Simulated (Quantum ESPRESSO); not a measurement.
FeO: single-point calculation

The run: single-point calculation of FeO (R-3m, 2 atoms in the cell). Method and program: Kohn-Sham DFT of a periodic cell, PBEsol, GBRV 1.5 PBEsol, spin-polarised (Quantum ESPRESSO 7.5).

The structure derives from an entry of the Crystallography Open Database.

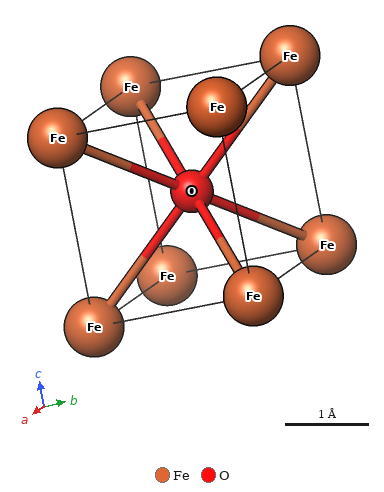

The input geometry (ball-and-stick view of the reduced cell, seen slightly off an axis). An atom can appear more than once, as a periodic image. Near neighbours in the periodic cell (some may lie outside the picture): Fe has 6 O at 2.16 Å; O has 6 Fe at 2.16 Å.

Summary

```json
{"quantity": "outcome", "value": "converged"}
{"quantity": "space group (tolerance 0.01 Å)", "value": "R-3m (166)"}
{"quantity": "electrons treated", "value": "22"}
{"quantity": "free energy", "value": "−3842.3603 eV"}
{"quantity": "Fermi energy", "value": "14.251 eV"}
{"quantity": "gap on the k-point mesh", "value": "none (metallic)"}
{"quantity": "net moment of the cell", "value": "4.00 μB"}
{"quantity": "integrated absolute moment", "value": "4.02 μB"}
{"quantity": "pressure", "value": "−9.36 GPa"}
{"quantity": "largest force (length of the vector)", "value": "under 0.001 eV/Å"}
{"quantity": "hardware", "value": "2 threads of AMD EPYC (Zen 3), 192 GiB of memory available, shared host"}
{"quantity": "wall time", "value": "29 s (CPU time 56 s)"}
{"quantity": "peak memory", "value": "0.24 GiB"}
```

Remarks

The cell is under a tension of 9.4 GPa at this level, so it is not at its volume of zero pressure.

Input file
```
&CONTROL
  calculation = 'scf'
  prefix = 'pwscf'
  outdir = './tmp'
  pseudo_dir = './pseudo'
  tprnfor = .true.
  tstress = .true.
  disk_io = 'nowf'
/
&SYSTEM
  ibrav = 0
  nat = 2
  ntyp = 2
  ecutwfc = 56
  ecutrho = 448
  nbnd = 21
  occupations = 'smearing'
  smearing = 'fd'
  degauss = 0.00367493
  nspin = 2
  starting_magnetization(1) = 0.1875
  starting_magnetization(2) = 0
/
&ELECTRONS
  conv_thr = 4d-10
  electron_maxstep = 120
  mixing_beta = 0.3
/
ATOMIC_SPECIES
Fe    55.8450 fe_pbesol_v1.5.uspp.F.UPF
O     15.9990 o_pbesol_v1.2.uspp.F.UPF
CELL_PARAMETERS angstrom
   1.5188209023    0.8768916568    2.5195772846
  -1.5188209023    0.8768916568    2.5195772846
   0.0000000000   -1.7537833136    2.5195772846
ATOMIC_POSITIONS angstrom
Fe     0.0000000000    0.0000000000    0.0000000000
O      0.0000000000    0.0000000000    3.7793659269
K_POINTS automatic
9 9 9 0 0 0
```

Launch command:
```bash
OMP_NUM_THREADS=1 mpirun -n 2 pw.x -nk 2 -in pw.in > pw.out
```

What the program printed
```
This program is part of the open-source Quantum ESPRESSO suite
     for quantum simulation of materials; please cite
         "P. Giannozzi et al., J. Phys.:Condens. Matter 21 395502 (2009);
         "P. Giannozzi et al., J. Phys.:Condens. Matter 29 465901 (2017);
         "P. Giannozzi et al., J. Chem. Phys. 152 154105 (2020);
          URL
     in publications or presentations arising from this work. More details at

     Message from routine setup:
     using ibrav=0 with symmetry is DISCOURAGED, use correct ibrav instead

     K-points division:     npool     =       2
     Subspace diagonalization in iterative solution of the eigenvalue problem:
     a serial algorithm will be used

     G-vector sticks info
     --------------------
     sticks:   dense  smooth     PW     G-vecs:    dense   smooth      PW
     Sum        1035     513    163                21837     7727    1459

     Using Slab Decomposition

     bravais-lattice index     =            0
     lattice parameter (alat)  =       5.8012  a.u.
     unit-cell volume          =     135.8714 (a.u.)^3
     number of atoms/cell      =            2
     number of atomic types    =            2
     number of electrons       =        22.00
     number of Kohn-Sham states=           21
     kinetic-energy cutoff     =      56.0000  Ry
     charge density cutoff     =     448.0000  Ry
     scf convergence threshold =      4.0E-10
     mixing beta               =       0.3000
     number of iterations used =            8  plain     mixing
     Exchange-correlation= SLA  PW   PSX  PSC
                           (   1   4  10   8   0   0   0)

     celldm(1)=   5.801190  celldm(2)=   0.000000  celldm(3)=   0.000000
     celldm(4)=   0.000000  celldm(5)=   0.000000  celldm(6)=   0.000000

     crystal axes: (cart. coord. in units of alat)
               a(1) = (   0.494753   0.285646   0.820747 )
               a(2) = (  -0.494753   0.285646   0.820747 )
               a(3) = (   0.000000  -0.571291   0.820747 )

     reciprocal axes: (cart. coord. in units 2 pi/alat)
               b(1) = (  1.010606  0.583473  0.406134 )
               b(2) = ( -1.010606  0.583473  0.406134 )
               b(3) = (  0.000000 -1.166947  0.406134 )

     PseudoPot. # 1 for Fe read from file:
     fe_pbesol_v1.5.uspp.F.UPF
     Pseudo is Ultrasoft + core correction, Zval = 16.0
     Generated by new atomic code, or converted to UPF format
     Using radial grid of  861 points,  6 beta functions with:
                l(1) =   0
                l(2) =   0
                l(3) =   1
                l(4) =   1
                l(5) =   2
                l(6) =   2
     Q(r) pseudized with  8 coefficients,  rinner =    1.000   1.000   1.000
                                                       1.000   1.000

     PseudoPot. # 2 for O  read from file:
     o_pbesol_v1.2.uspp.F.UPF
     Pseudo is Ultrasoft + core correction, Zval =  6.0
     Generated by new atomic code, or converted to UPF format
     Using radial grid of  737 points,  5 beta functions with:
                l(1) =   0
                l(2) =   0
                l(3) =   1
                l(4) =   1
                l(5) =   2
     Q(r) pseudized with  8 coefficients,  rinner =    0.900   0.900   0.900
                                                       0.900   0.900

     atomic species   valence    mass     pseudopotential
     Fe               16.00    55.84500     Fe( 1.00)
     O                 6.00    15.99900     O ( 1.00)

     Starting magnetic structure
     atomic species   magnetization
     Fe              0.188
     O               0.000

     12 Sym. Ops., with inversion, found

   Cartesian axes

     site n.     atom                  positions (alat units)
         1        Fe     tau(   1) = (   0.0000000   0.0000000   0.0000000  )
         2        O      tau(   2) = (   0.0000000   0.0000000   1.2311209  )

     number of k points=    85  Fermi-Dirac smearing, width (Ry)=  0.0037
                       cart. coord. in units 2pi/alat
        k(    1) = (   0.0000000   0.0000000   0.0000000), wk =   0.0013717
        k(    2) = (   0.0000000  -0.1296607   0.0451260), wk =   0.0082305
        k(    3) = (   0.0000000  -0.2593215   0.0902520), wk =   0.0082305
        k(    4) = (   0.0000000  -0.3889822   0.1353780), wk =   0.0082305
        k(    5) = (   0.0000000  -0.5186430   0.1805040), wk =   0.0082305
        k(    6) = (  -0.1122895  -0.0648304   0.0902520), wk =   0.0082305
        k(    7) = (  -0.1122895  -0.1944911   0.1353780), wk =   0.0164609
        k(    8) = (  -0.1122895  -0.3241519   0.1805040), wk =   0.0164609
        k(    9) = (  -0.1122895  -0.4538126   0.2256300), wk =   0.0164609
        k(   10) = (  -0.1122895   0.5834734  -0.1353780), wk =   0.0164609
        k(   11) = (  -0.1122895   0.4538126  -0.0902520), wk =   0.0164609
        k(   12) = (  -0.1122895   0.3241519  -0.0451260), wk =   0.0164609
        k(   13) = (  -0.1122895   0.1944911  -0.0000000), wk =   0.0082305
        k(   14) = (  -0.2245790  -0.1296607   0.1805040), wk =   0.0082305
        k(   15) = (  -0.2245790  -0.2593215   0.2256300), wk =   0.0164609
        k(   16) = (  -0.2245790  -0.3889822   0.2707560), wk =   0.0164609
        k(   17) = (  -0.2245790   0.6483037  -0.0902520), wk =   0.0164609
        k(   18) = (  -0.2245790   0.5186430  -0.0451260), wk =   0.0164609
        k(   19) = (  -0.2245790   0.3889822  -0.0000000), wk =   0.0082305
        k(   20) = (  -0.3368685  -0.1944911   0.2707560), wk =   0.0082305
        k(   21) = (  -0.3368685  -0.3241519   0.3158820), wk =   0.0164609
        k(   22) = (  -0.3368685   0.7131341  -0.0451260), wk =   0.0164609
        k(   23) = (  -0.3368685   0.5834734  -0.0000000), wk =   0.0082305
        k(   24) = (  -0.4491580  -0.2593215   0.3610080), wk =   0.0082305
        k(   25) = (  -0.4491580   0.7779645  -0.0000000), wk =   0.0082305
        k(   26) = (   0.0000000   0.0000000   0.1353780), wk =   0.0027435
        k(   27) = (   0.0000000  -0.1296607   0.1805040), wk =   0.0082305
        k(   28) = (   0.0000000  -0.2593215   0.2256300), wk =   0.0082305
        k(   29) = (   0.0000000  -0.3889822   0.2707560), wk =   0.0082305
        k(   30) = (  -0.0000000   0.6483037  -0.0902520), wk =   0.0082305
        k(   31) = (  -0.0000000   0.5186430  -0.0451260), wk =   0.0082305
        k(   32) = (  -0.0000000   0.3889822  -0.0000000), wk =   0.0082305
        k(   33) = (  -0.0000000   0.2593215   0.0451260), wk =   0.0082305
        k(   34) = (  -0.1122895  -0.0648304   0.2256300), wk =   0.0082305
        k(   35) = (  -0.1122895  -0.1944911   0.2707560), wk =   0.0164609
        k(   36) = (  -0.1122895  -0.3241519   0.3158820), wk =   0.0164609
        k(   37) = (  -0.1122895   0.7131341  -0.0451260), wk =   0.0164609
        k(   38) = (  -0.1122895   0.5834734  -0.0000000), wk =   0.0164609
        k(   39) = (  -0.1122895   0.4538126   0.0451260), wk =   0.0164609
        k(   40) = (  -0.1122895   0.3241519   0.0902520), wk =   0.0164609
        k(   41) = (  -0.2245790  -0.1296607   0.3158820), wk =   0.0082305
        k(   42) = (  -0.2245790  -0.2593215   0.3610080), wk =   0.0164609
        k(   43) = (  -0.2245790   0.7779645  -0.0000000), wk =   0.0164609
        k(   44) = (  -0.2245790   0.6483037   0.0451260), wk =   0.0164609
        k(   45) = (  -0.2245790   0.5186430   0.0902520), wk =   0.0164609
        k(   46) = (  -0.2245790   0.3889822   0.1353780), wk =   0.0164609
        k(   47) = (  -0.3368685  -0.1944911   0.4061339), wk =   0.0082305
        k(   48) = (  -0.3368685   0.8427949   0.0451260), wk =   0.0164609
        k(   49) = (  -0.3368685   0.7131341   0.0902520), wk =   0.0164609
        k(   50) = (  -0.3368685   0.5834734   0.1353780), wk =   0.0164609
        k(   51) = (  -0.3368685   0.4538126   0.1805040), wk =   0.0164609
        k(   52) = (   0.5614475   0.3241519  -0.3158820), wk =   0.0082305
        k(   53) = (   0.5614475   0.1944911  -0.2707560), wk =   0.0164609
        k(   54) = (   0.5614475   0.0648304  -0.2256300), wk =   0.0164609
        k(   55) = (   0.4491580   0.2593215  -0.2256300), wk =   0.0082305
        k(   56) = (   0.4491580   0.1296607  -0.1805040), wk =   0.0164609
        k(   57) = (   0.3368685   0.1944911  -0.1353780), wk =   0.0082305
        k(   58) = (   0.0000000   0.0000000   0.2707560), wk =   0.0027435
        k(   59) = (   0.0000000  -0.1296607   0.3158820), wk =   0.0082305
        k(   60) = (   0.0000000  -0.2593215   0.3610080), wk =   0.0082305
        k(   61) = (  -0.0000000   0.7779645  -0.0000000), wk =   0.0082305
        k(   62) = (  -0.0000000   0.6483037   0.0451260), wk =   0.0082305
        k(   63) = (  -0.0000000   0.5186430   0.0902520), wk =   0.0082305
        k(   64) = (  -0.1122895  -0.0648304   0.3610080), wk =   0.0082305
        k(   65) = (  -0.1122895  -0.1944911   0.4061339), wk =   0.0164609
        k(   66) = (  -0.1122895   0.8427949   0.0451260), wk =   0.0164609
        k(   67) = (  -0.1122895   0.7131341   0.0902520), wk =   0.0164609
        k(   68) = (  -0.1122895   0.5834734   0.1353780), wk =   0.0164609
        k(   69) = (  -0.2245790  -0.1296607   0.4512599), wk =   0.0082305
        k(   70) = (  -0.2245790   0.9076252   0.0902520), wk =   0.0164609
        k(   71) = (  -0.2245790   0.7779645   0.1353780), wk =   0.0164609
        k(   72) = (  -0.2245790   0.6483037   0.1805040), wk =   0.0164609
        k(   73) = (   0.6737370   0.3889822  -0.2707560), wk =   0.0082305
        k(   74) = (   0.6737370   0.2593215  -0.2256300), wk =   0.0164609
        k(   75) = (   0.5614475   0.3241519  -0.1805040), wk =   0.0082305
        k(   76) = (   0.0000000   0.0000000   0.4061339), wk =   0.0027435
        k(   77) = (   0.0000000  -0.1296607   0.4512599), wk =   0.0082305
        k(   78) = (  -0.0000000   0.9076252   0.0902520), wk =   0.0082305
        k(   79) = (  -0.0000000   0.7779645   0.1353780), wk =   0.0082305
        k(   80) = (  -0.1122895  -0.0648304   0.4963859), wk =   0.0082305
        k(   81) = (  -0.1122895   0.9724556   0.1353780), wk =   0.0164609
        k(   82) = (  -0.1122895   0.8427949   0.1805040), wk =   0.0164609
        k(   83) = (   0.7860265   0.4538126  -0.2256300), wk =   0.0082305
        k(   84) = (   0.0000000   0.0000000   0.5415119), wk =   0.0027435
        k(   85) = (  -0.0000000   1.0372860   0.1805040), wk =   0.0082305

     Dense  grid:    21837 G-vectors     FFT dimensions: (  40,  40,  40)

     Smooth grid:     7727 G-vectors     FFT dimensions: (  27,  27,  27)

     Check: negative core charge=   -0.000030
     Generating pointlists ...
     new r_m :   0.2902 (alat units)  1.6832 (a.u.) for type    1
     new r_m :   0.2902 (alat units)  1.6832 (a.u.) for type    2

     Initial potential from superposition of free atoms

     starting charge      21.0000, renormalised to      22.0000
     Starting wfcs are   17 randomized atomic wfcs +    4 random wfcs

     Self-consistent Calculation

     iteration #  1     ecut=    56.00 Ry     beta= 0.30
     Davidson diagonalization with overlap
     ethr =  1.00E-02,  avg # of iterations =  5.4

     total energy              =    -282.23076458 Ry
     estimated scf accuracy    <       0.66467025 Ry

     total magnetization       =     3.80 Bohr mag/cell
     absolute magnetization    =     3.80 Bohr mag/cell

     iteration #  2     ecut=    56.00 Ry     beta= 0.30
     Davidson diagonalization with overlap
     ethr =  3.02E-03,  avg # of iterations =  1.9

     total energy              =    -282.36404054 Ry
     estimated scf accuracy    <       0.15909051 Ry

     total magnetization       =     3.42 Bohr mag/cell
     absolute magnetization    =     3.42 Bohr mag/cell

     iteration #  3     ecut=    56.00 Ry     beta= 0.30
     Davidson diagonalization with overlap
     ethr =  7.23E-04,  avg # of iterations =  1.2

     total energy              =    -282.39931035 Ry
     estimated scf accuracy    <       0.02888207 Ry

     total magnetization       =     3.94 Bohr mag/cell
     absolute magnetization    =     3.94 Bohr mag/cell

     iteration #  4     ecut=    56.00 Ry     beta= 0.30
     Davidson diagonalization with overlap
     ethr =  1.31E-04,  avg # of iterations =  1.8

     total energy              =    -282.40641434 Ry
     estimated scf accuracy    <       0.01351922 Ry

     total magnetization       =     3.97 Bohr mag/cell
     absolute magnetization    =     3.97 Bohr mag/cell

     iteration #  5     ecut=    56.00 Ry     beta= 0.30
     Davidson diagonalization with overlap
     ethr =  6.15E-05,  avg # of iterations =  1.7

     total energy              =    -282.40798121 Ry
     estimated scf accuracy    <       0.00118057 Ry

     total magnetization       =     4.00 Bohr mag/cell
     absolute magnetization    =     4.01 Bohr mag/cell

     iteration #  6     ecut=    56.00 Ry     beta= 0.30
     Davidson diagonalization with overlap
     ethr =  5.37E-06,  avg # of iterations =  3.1

     total energy              =    -282.40825424 Ry
     estimated scf accuracy    <       0.00006495 Ry

     total magnetization       =     4.00 Bohr mag/cell
     absolute magnetization    =     4.01 Bohr mag/cell

     iteration #  7     ecut=    56.00 Ry     beta= 0.30
     Davidson diagonalization with overlap
     ethr =  2.95E-07,  avg # of iterations =  1.6

     total energy              =    -282.40826455 Ry
     estimated scf accuracy    <       0.00001819 Ry

     total magnetization       =     4.00 Bohr mag/cell
     absolute magnetization    =     4.01 Bohr mag/cell

     iteration #  8     ecut=    56.00 Ry     beta= 0.30
     Davidson diagonalization with overlap
     ethr =  8.27E-08,  avg # of iterations =  2.0

     total energy              =    -282.40827315 Ry
     estimated scf accuracy    <       0.00000537 Ry

     total magnetization       =     4.00 Bohr mag/cell
     absolute magnetization    =     4.02 Bohr mag/cell

     iteration #  9     ecut=    56.00 Ry     beta= 0.30
     Davidson diagonalization with overlap
     ethr =  2.44E-08,  avg # of iterations =  1.0

     total energy              =    -282.40827346 Ry
     estimated scf accuracy    <       0.00000169 Ry

     total magnetization       =     4.00 Bohr mag/cell
     absolute magnetization    =     4.02 Bohr mag/cell

     iteration # 10     ecut=    56.00 Ry     beta= 0.30
     Davidson diagonalization with overlap
     ethr =  7.69E-09,  avg # of iterations =  1.4

     total energy              =    -282.40827371 Ry
     estimated scf accuracy    <       0.00000002 Ry

     total magnetization       =     4.00 Bohr mag/cell
     absolute magnetization    =     4.02 Bohr mag/cell

     iteration # 11     ecut=    56.00 Ry     beta= 0.30
     Davidson diagonalization with overlap
     ethr =  8.47E-11,  avg # of iterations =  1.8

     total energy              =    -282.40827374 Ry
     estimated scf accuracy    <          2.6E-09 Ry

     total magnetization       =     4.00 Bohr mag/cell
     absolute magnetization    =     4.02 Bohr mag/cell

     iteration # 12     ecut=    56.00 Ry     beta= 0.30
     Davidson diagonalization with overlap
     ethr =  1.17E-11,  avg # of iterations =  1.7

     Magnetic moment per site  (integrated on atomic sphere of radius R)
     atom   1 (R=0.290)  charge= 13.5390  magn=  3.4590
     atom   2 (R=0.290)  charge=  5.8153  magn=  0.3221

     End of self-consistent calculation

     Number of k-points >= 100: set verbosity='high' to print the bands.

     the Fermi energy is    14.2509 ev

!    total energy              =    -282.40827376 Ry
     estimated scf accuracy    <          5.5E-11 Ry
     smearing contrib. (-TS)   =      -0.00074751 Ry
     internal energy E=F+TS    =    -282.40752624 Ry

     The total energy is F=E-TS. E is the sum of the following terms:
     one-electron contribution =    -137.04700251 Ry
     hartree contribution      =      80.53746809 Ry
     xc contribution           =     -36.20758738 Ry
     ewald contribution        =    -189.69040444 Ry

     total magnetization       =     4.00 Bohr mag/cell
     absolute magnetization    =     4.02 Bohr mag/cell

     convergence has been achieved in  12 iterations

     Forces acting on atoms (cartesian axes, Ry/au):

     atom    1 type  1   force =     0.00000000   -0.00000000   -0.00000000
     atom    2 type  2   force =     0.00000000   -0.00000000   -0.00000000

     Total force =     0.000000     Total SCF correction =     0.000000

     Computing stress (Cartesian axis) and pressure

          total   stress  (Ry/bohr**3)                   (kbar)     P=      -93.57
  -0.00061117  -0.00000000  -0.00000000          -89.91       -0.00       -0.00
  -0.00000000  -0.00061117   0.00000000           -0.00      -89.91        0.00
  -0.00000000   0.00000000  -0.00068588           -0.00        0.00     -100.90

=------------------------------------------------------------------------------=
   JOB DONE.
=------------------------------------------------------------------------------=
```

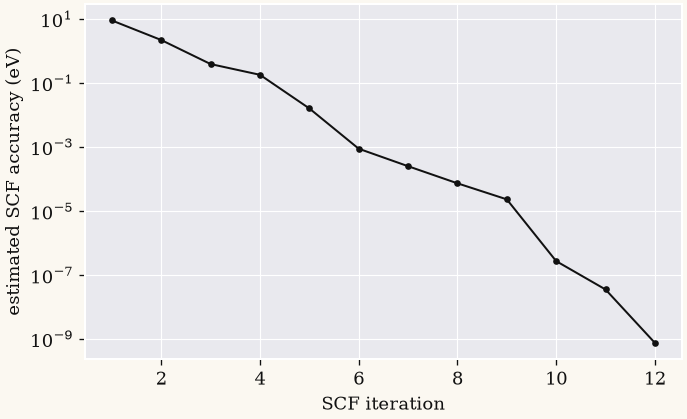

Convergence of the self-consistent field: estimated SCF accuracy against the iteration. The field takes 12 iterations in all.
